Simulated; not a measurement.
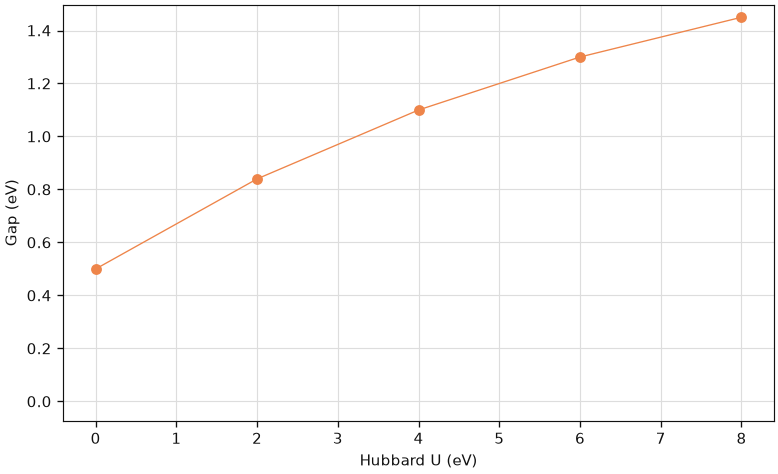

Band gap on the k mesh against U.

System: rocksalt AgBr, space group Fm-3m (No. 225), 2 atoms in the primitive cell; cubic a = 5.740 Å. A Hubbard U on Ag d is varied. Level of theory: PBEsol, all-electron LAPW, no spin polarisation, no spin-orbit coupling, 8×8×8 k mesh in the self-consistent step.

Question: What does U do to the gap?

Answer: The gap goes from 0.50 eV at U = 0 eV to 1.45 eV at U = 8 eV. For each eV of U it grows by 0.17 eV at first and by 0.07 eV at the end.

| U (eV) | gap (eV) |
| --- | --- |
| 0 | 0.50 |
| 2 | 0.84 |
| 4 | 1.10 |
| 6 | 1.30 |
| 8 | 1.45 |

Spin-orbit coupling is left out, which matters for Br. U is the effective U less J, on atomic orbitals that reach past the spheres. LDA, GGA and most meta-GGA functionals understate gaps. The size of a U depends on the program's projectors, so values don't carry over to other programs.

Timing: 5 timed runs behind this (inputs of 2 atoms) took 4.9 to 7.5 s of wall time each (median 7 s), on one thread of Intel Xeon Platinum 8488C (Sapphire Rapids). The hosts were shared, and the program was a development build.
